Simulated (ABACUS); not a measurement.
Geometry relaxation of C (part 2 of 2)

C (4 atoms in the cell); Kohn-Sham DFT of a periodic cell, PBEsol with D3, PseudoDojo NC SR 0.4.1 PBE standard, no spin polarisation (ABACUS 3.10.1); cutoff 1115.67 eV, 8×8×5 k-mesh, fermi-dirac of 0.05 eV. The structure derives from an entry of the Crystallography Open Database. It belongs to a series of runs on one base structure; here: dispersion = D3.

Geometry of the input (Å; fractional positions):
```
2.5221  0.0000  0.0000
-1.2611  2.1842  0.0000
0.0000  0.0000  4.1186
C  0.6667  0.3333  0.9375
C  0.3333  0.6667  0.0625
C  0.3333  0.6667  0.4375
C  0.6667  0.3333  0.5625
```

**Output, continued**
```
----------------------------------------------------------

 PW ALGORITHM --------------- ION=   1  ELEC=   3--------------------------------

 Density error is 0.000191647670765
                          Error Threshold = 5.51724298911e-05
----------------------------------------------------------
     Energy           Rydberg                 eV
----------------------------------------------------------
 E_KohnSham     -48.0470991705       -653.7143210895
 E_Harris       -48.0469876775       -653.7128041501
 E_Fermi        1.1441373413         15.5667871366
----------------------------------------------------------

 PW ALGORITHM --------------- ION=   1  ELEC=   4--------------------------------

 Density error is 2.13521976375e-05
                          Error Threshold = 1.19779794228e-06
----------------------------------------------------------
     Energy           Rydberg                 eV
----------------------------------------------------------
 E_KohnSham     -48.0471224197       -653.7146374109
 E_Harris       -48.0397243058       -653.6139809078
 E_Fermi        1.1428393363         15.5491268724
----------------------------------------------------------

 PW ALGORITHM --------------- ION=   1  ELEC=   5--------------------------------

 Density error is 1.76398784877e-07
                          Error Threshold = 1.33451235234e-07
----------------------------------------------------------
     Energy           Rydberg                 eV
----------------------------------------------------------
 E_KohnSham     -48.0471257332       -653.7146824941
 E_Harris       -48.0472539570       -653.7164270676
 E_Fermi        1.1435301057         15.5585252718
----------------------------------------------------------

 PW ALGORITHM --------------- ION=   1  ELEC=   6--------------------------------

 Density error is 4.87903376601e-09
                          Error Threshold = 1.10249240548e-09
----------------------------------------------------------
     Energy           Rydberg                 eV
----------------------------------------------------------
 E_KohnSham     -48.0471258311       -653.7146838259
 E_KS(sigma->0) -48.0471258311       -653.7146838259
 E_Harris       -48.0472503053       -653.7163773848
 E_band         5.2498820542         71.4283097651
 E_one_elec     16.6846993062        227.0069799813
 E_Hartree      3.8286936213         52.0920491460
 E_xc           -17.2510164469       -234.7121199692
 E_Ewald        -51.2840754057       -697.7556421798
 E_entropy(-TS) -0.0000000000        -0.0000000000
 E_descf        0.0000000000         0.0000000000
 E_vdwD3        -0.0254269060        -0.3459508042
 E_exx          0.0000000000         0.0000000000
 E_Fermi        1.1435285635         15.5585042892
----------------------------------------------------------

 charge density convergence is achieved
 final etot is -653.71468383 eV
 EFERMI = 15.558504289 eV

 STATE ENERGY(eV) AND OCCUPATIONS    NSPIN == 1
 1/8 kpoint (Cartesian) = 0.0000 0.0000 0.0000 (1883 pws)
       1       -8.20510     0.00625000
       2       -2.52094     0.00625000
       3     -0.0955447     0.00625000
       4        10.7385     0.00625000
       5        10.7385     0.00625000
       6        13.3759     0.00625000
       7        13.8841     0.00625000
       8        13.8841     0.00625000
       9        18.8458    1.74940e-31
      10        18.8458    1.74940e-31
      11        19.2117    1.16028e-34
      12        22.1189    6.50106e-60

 2/8 kpoint (Cartesian) = -0.050087 0.028918 0.0000 (1894 pws)
       1       -7.81236      0.0375000
       2       -2.16777      0.0375000
       3       0.272823      0.0375000
       4        8.93045      0.0375000
       5        9.98904      0.0375000
       6        12.3515      0.0375000
       7        12.8068      0.0375000
       8        13.2136      0.0375000
       9        18.9637    9.92938e-32
      10        19.8080    4.60687e-39
      11        19.8184    3.73945e-39
      12        23.2574    5.03838e-69

 3/8 kpoint (Cartesian) = -0.10017 0.057836 0.0000 (1908 pws)
       1       -6.64473      0.0375000
       2       -1.11620      0.0375000
       3        1.30301      0.0375000
       4        5.39814      0.0375000
       5        8.64835      0.0375000
       6        9.28732      0.0375000
       7        11.2809      0.0375000
       8        11.9726      0.0375000
       9        18.7543    6.53943e-30
      10        20.8418    4.83309e-48
      11        21.3509    1.82886e-52
      12        24.0316    9.50327e-76

 4/8 kpoint (Cartesian) = -0.15026 0.086754 0.0000 (1902 pws)
       1       -4.75475      0.0375000
       2       0.596346      0.0375000
       3        1.27187      0.0375000
       4        3.39023      0.0375000
       5        6.06716      0.0375000
       6        7.64047      0.0375000
       7        9.17614      0.0375000
       8        11.0195      0.0375000
       9        18.4286    4.41288e-27
      10        21.8383    1.06703e-56
      11        22.0724    9.89025e-59
      12        22.4702    3.46391e-62

 5/8 kpoint (Cartesian) = 0.20035 0.34701 0.0000 (1914 pws)
       1       -2.84823      0.0187500
       2       -1.08639      0.0187500
       3        2.42215      0.0187500
       4        3.69996      0.0187500
       5        4.41973      0.0187500
       6        7.28080      0.0187500
       7        7.75396      0.0187500
       8        10.6766      0.0187500
       9        18.2711    5.14387e-26
      10        21.8342    5.79905e-57
      11        22.1958    4.19205e-60
      12        22.2959    5.66025e-61

 6/8 kpoint (Cartesian) = -0.050087 0.086754 0.0000 (1889 pws)
       1       -7.03192      0.0375000
       2       -1.46532      0.0375000
       3       0.978416      0.0375000
       4        6.77936      0.0375000
       5        8.33832      0.0375000
       6        10.4575      0.0375000
       7        11.8609      0.0375000
       8        11.8698      0.0375000
       9        20.0027    9.38649e-41
      10        20.0832    1.87400e-41
      11        20.7185    5.68258e-47
      12        24.1279    1.38546e-76

[... levels at 2 further k points ...]

------------------------------------------------------------------------------------------
 TOTAL-FORCE (eV/Angstrom)
------------------------------------------------------------------------------------------
                        C1         0.0000000000         0.0000000000        -0.0001323543
                        C2         0.0000000000         0.0000000000         0.0001323543
                        C3         0.0000000000         0.0000000000        -0.0001323543
                        C4         0.0000000000         0.0000000000         0.0001323543
------------------------------------------------------------------------------------------

----------------------------------------------------------------
 TOTAL-STRESS (KBAR)
----------------------------------------------------------------
         4.2017244609        -0.0000000001        -0.0000000000
        -0.0000000001         4.2017244608         0.0000000000
         0.0000000000         0.0000000000        -3.9333045658
----------------------------------------------------------------
 TOTAL-PRESSURE: 1.490048 KBAR

 --------------------------------------------
 !FINAL_ETOT_IS -653.7146838258836397 eV
 --------------------------------------------
```

**Standard output**
```
ABACUS v3.10.1

               Atomic-orbital Based Ab-initio Computation at UStc

 dft_functional readin is: pbesol
 dft_functional in pseudopot file is: PBE
 Please make sure this is what you need
 UNIFORM GRID DIM        : 27 * 27 * 45
 UNIFORM GRID DIM(BIG)   : 27 * 27 * 45
 ---------------------------------------------------------
 Self-consistent calculations for electrons
 ---------------------------------------------------------
 SPIN    KPOINTS         PROCESSORS  THREADS
 1       30              4           4
 ---------------------------------------------------------
 Use plane wave basis
 ---------------------------------------------------------
 ELEMENT NATOM       XC
 C       4
 ---------------------------------------------------------
 Initial plane wave basis and FFT box
 ---------------------------------------------------------
 -------------------------------------------
 SELF-CONSISTENT :
 -------------------------------------------
 START CHARGE      : atomic
 ITER       ETOT/eV          EDIFF/eV         DRHO
 DA1     -6.53511095e+02   0.00000000e+00   2.2727e-01
 DA2     -6.53693640e+02  -1.82545326e-01   8.8228e-03
 DA3     -6.53714122e+02  -2.04819745e-02   1.9212e-04
 DA4     -6.53714444e+02  -3.22343097e-04   2.1400e-05
 DA5     -6.53714489e+02  -4.52421027e-05   1.7279e-07
 DA6     -6.53714491e+02  -1.34953425e-06   5.5215e-09
----------------------------------------------------------------
 TOTAL-STRESS (KBAR)
----------------------------------------------------------------
        11.5457697371        -0.0000000003         0.0000000000
        -0.0000000003        11.5457697375         0.0000000000
        -0.0000000000        -0.0000000000       -10.3794868622
----------------------------------------------------------------
 TOTAL-PRESSURE: 4.237351 KBAR
```

**Trajectory as extended XYZ (Å, eV, eV/Å), 14 frames, from step=0 to step=13**
```
4
Lattice="2.5221 0.0000 0.0000 -1.2611 2.1842 0.0000 0.0000 0.0000 4.1186" Properties=species:S:1:pos:R:3:forces:R:3 step=0 energy=-653.68860 pressure_GPa=-4.81
C     1.2611    0.7281    3.8612    0.0000   0.0000  -0.0262
C     0.0000    1.4561    0.2574    0.0000   0.0000   0.0262
C     0.0000    1.4561    1.8019    0.0000   0.0000  -0.0262
C     1.2611    0.7281    2.3167    0.0000   0.0000   0.0262
4
Lattice="2.5192 0.0000 0.0000 -1.2596 2.1817 0.0000 0.0000 0.0000 4.1229" Properties=species:S:1:pos:R:3:forces:R:3 step=1 energy=-653.69426 pressure_GPa=-4.31
C     1.2596    0.7272    3.8649    0.0000   0.0000  -0.0140
C     0.0000    1.4545    0.2579    0.0000   0.0000   0.0140
C     0.0000    1.4545    1.8035    0.0000   0.0000  -0.0140
C     1.2596    0.7272    2.3194    0.0000   0.0000   0.0140
4
Lattice="2.5137 -0.0000 0.0000 -1.2568 2.1769 0.0000 0.0000 0.0000 4.1309" Properties=species:S:1:pos:R:3:forces:R:3 step=2 energy=-653.70306 pressure_GPa=-3.35
C     1.2568    0.7256    3.8721    0.0000   0.0000   0.0016
C     0.0000    1.4513    0.2588    0.0000   0.0000  -0.0016
C     0.0000    1.4513    1.8066    0.0000   0.0000   0.0016
C     1.2568    0.7256    2.3243    0.0000   0.0000  -0.0016
4
Lattice="2.5062 -0.0000 0.0000 -1.2531 2.1704 0.0000 0.0000 0.0000 4.1418" Properties=species:S:1:pos:R:3:forces:R:3 step=3 energy=-653.71106 pressure_GPa=-1.99
C     1.2531    0.7235    3.8820    0.0000   0.0000   0.0085
C     0.0000    1.4470    0.2599    0.0000   0.0000  -0.0085
C     0.0000    1.4470    1.8111    0.0000   0.0000   0.0085
C     1.2531    0.7235    2.3308    0.0000   0.0000  -0.0085
4
Lattice="2.4976 -0.0000 0.0000 -1.2488 2.1630 0.0000 0.0000 0.0000 4.1543" Properties=species:S:1:pos:R:3:forces:R:3 step=4 energy=-653.71469 pressure_GPa=-0.33
C     1.2488    0.7210    3.8935    0.0000   0.0000   0.0008
C     0.0000    1.4420    0.2608    0.0000   0.0000  -0.0008
C     0.0000    1.4420    1.8163    0.0000   0.0000   0.0008
C     1.2488    0.7210    2.3379    0.0000   0.0000  -0.0008
4
Lattice="2.4889 -0.0000 0.0000 -1.2444 2.1554 0.0000 0.0000 0.0000 4.1663" Properties=species:S:1:pos:R:3:forces:R:3 step=5 energy=-653.71225 pressure_GPa=1.54
C     1.2444    0.7185    3.9047    0.0000   0.0000  -0.0118
C     0.0000    1.4369    0.2616    0.0000   0.0000   0.0118
C     0.0000    1.4369    1.8215    0.0000   0.0000  -0.0118
C     1.2444    0.7185    2.3448    0.0000   0.0000   0.0118
4
Lattice="2.4891 -0.0000 0.0000 -1.2445 2.1556 0.0000 0.0000 0.0000 4.1660" Properties=species:S:1:pos:R:3:forces:R:3 step=6 energy=-653.71239 pressure_GPa=1.49
C     1.2445    0.7185    3.9044    0.0000   0.0000  -0.0091
C     0.0000    1.4371    0.2616    0.0000   0.0000   0.0091
C     0.0000    1.4371    1.8214    0.0000   0.0000  -0.0091
C     1.2445    0.7185    2.3446    0.0000   0.0000   0.0091
4
Lattice="2.4895 -0.0000 0.0000 -1.2448 2.1560 0.0000 0.0000 0.0000 4.1654" Properties=species:S:1:pos:R:3:forces:R:3 step=7 energy=-653.71265 pressure_GPa=1.40
C     1.2448    0.7187    3.9037    0.0000   0.0000  -0.0044
C     0.0000    1.4373    0.2617    0.0000   0.0000   0.0044
C     0.0000    1.4373    1.8210    0.0000   0.0000  -0.0044
C     1.2448    0.7187    2.3443    0.0000   0.0000   0.0044
4
Lattice="2.4901 -0.0000 0.0000 -1.2451 2.1565 0.0000 0.0000 0.0000 4.1645" Properties=species:S:1:pos:R:3:forces:R:3 step=8 energy=-653.71301 pressure_GPa=1.26
C     1.2451    0.7188    3.9028    0.0000   0.0000   0.0014
C     0.0000    1.4377    0.2617    0.0000   0.0000  -0.0014
C     0.0000    1.4377    1.8206    0.0000   0.0000   0.0014
C     1.2451    0.7188    2.3439    0.0000   0.0000  -0.0014
4
Lattice="2.4910 -0.0000 0.0000 -1.2455 2.1572 0.0000 0.0000 0.0000 4.1633" Properties=species:S:1:pos:R:3:forces:R:3 step=9 energy=-653.71342 pressure_GPa=1.09
C     1.2455    0.7191    3.9016    0.0000   0.0000   0.0068
C     0.0000    1.4382    0.2616    0.0000   0.0000  -0.0068
C     0.0000    1.4382    1.8200    0.0000   0.0000   0.0068
C     1.2455    0.7191    2.3433    0.0000   0.0000  -0.0068
4
Lattice="2.4919 -0.0000 0.0000 -1.2460 2.1581 0.0000 0.0000 0.0000 4.1619" Properties=species:S:1:pos:R:3:forces:R:3 step=10 energy=-653.71383 pressure_GPa=0.89
C     1.2460    0.7194    3.9003    0.0000   0.0000   0.0102
C     0.0000    1.4387    0.2616    0.0000   0.0000  -0.0102
C     0.0000    1.4387    1.8194    0.0000   0.0000   0.0102
C     1.2460    0.7194    2.3425    0.0000   0.0000  -0.0102
4
Lattice="2.4930 -0.0000 0.0000 -1.2465 2.1590 0.0000 0.0000 0.0000 4.1602" Properties=species:S:1:pos:R:3:forces:R:3 step=11 energy=-653.71420 pressure_GPa=0.66
C     1.2465    0.7197    3.8988    0.0000   0.0000   0.0105
C     0.0000    1.4394    0.2614    0.0000   0.0000  -0.0105
C     0.0000    1.4394    1.8187    0.0000   0.0000   0.0105
C     1.2465    0.7197    2.3416    0.0000   0.0000  -0.0105
4
Lattice="2.4943 -0.0000 0.0000 -1.2471 2.1601 0.0000 0.0000 0.0000 4.1585" Properties=species:S:1:pos:R:3:forces:R:3 step=12 energy=-653.71449 pressure_GPa=0.42
C     1.2471    0.7200    3.8973    0.0000   0.0000   0.0071
C     0.0000    1.4401    0.2612    0.0000   0.0000  -0.0071
C     0.0000    1.4401    1.8180    0.0000   0.0000   0.0071
C     1.2471    0.7200    2.3405    0.0000   0.0000  -0.0071
4
Lattice="2.4956 -0.0000 0.0000 -1.2478 2.1613 0.0000 0.0000 0.0000 4.1565" Properties=species:S:1:pos:R:3:forces:R:3 step=13 energy=-653.71468 pressure_GPa=0.15
C     1.2478    0.7204    3.8955    0.0000   0.0000  -0.0001
C     0.0000    1.4409    0.2610    0.0000   0.0000   0.0001
C     0.0000    1.4409    1.8173    0.0000   0.0000  -0.0001
C     1.2478    0.7204    2.3392    0.0000   0.0000   0.0001
```

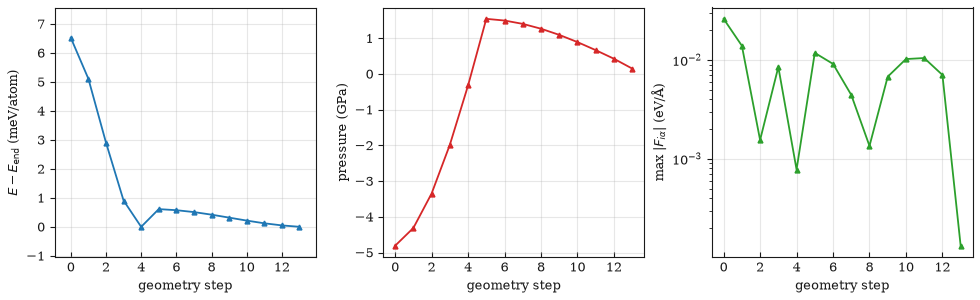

*Progress of the relaxation, step by step (steps are counted from 0).*

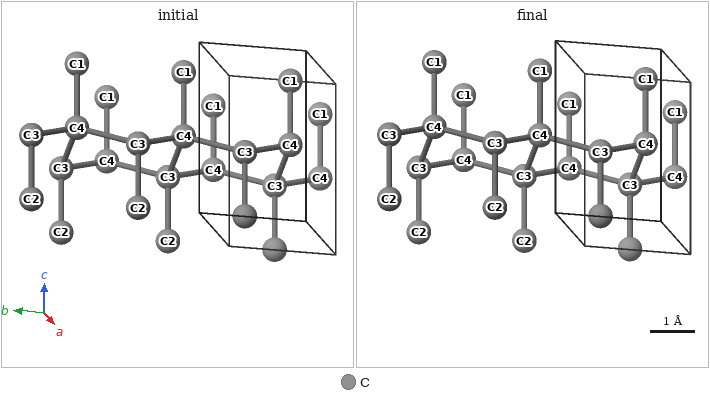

*Before (left) and after (right) the relaxation, at one scale (ball-and-stick view of the cell of the calculation, repeated 2 × 3 × 1, seen at an oblique angle).*

No atom moves by more than 0.005 Å relative to the cell. The volume changes by −1.2 %, with a = b 2.522 → 2.496 Å (−1.0 %), c 4.119 → 4.156 Å (+0.9 %). Among the contacts that change: C1–C2 1.544 → 1.532 Å, C1–C4 1.544 → 1.556 Å. The space group stays P6_3/mmc (No. 194). The energy falls by 6.5 meV per atom in 13 geometry steps. Largest force component: 0.026 eV/Å at the start, 0.00013 eV/Å at the end. The pressure goes from −4.81 to 0.15 GPa. (Atoms are counted from 1 in the order of the input.)

**Summary**

```json
{"quantity": "outcome", "value": "converged"}
{"quantity": "space group (tolerance 0.01 Å)", "value": "P6₃/mmc (194)"}
{"quantity": "electrons treated", "value": "16"}
{"quantity": "free energy", "value": "−653.7147 eV"}
{"quantity": "dispersion energy", "value": "−0.3460 eV"}
{"quantity": "Fermi energy", "value": "15.559 eV"}
{"quantity": "gap on the k-point mesh", "value": "3.45 eV"}
{"quantity": "pressure", "value": "0.15 GPa"}
{"quantity": "final volume", "value": "22.42 Å³"}
{"quantity": "largest force (length of the vector) at the end", "value": "under 0.001 eV/Å"}
{"quantity": "final cell", "value": "a = 2.496 Å, b = 2.496 Å, c = 4.156 Å, α = 90.00°, β = 90.00°, γ = 120.00°"}
{"quantity": "hardware", "value": "4 threads of AMD EPYC (Zen 3), 32 GiB of memory available, shared host"}
```
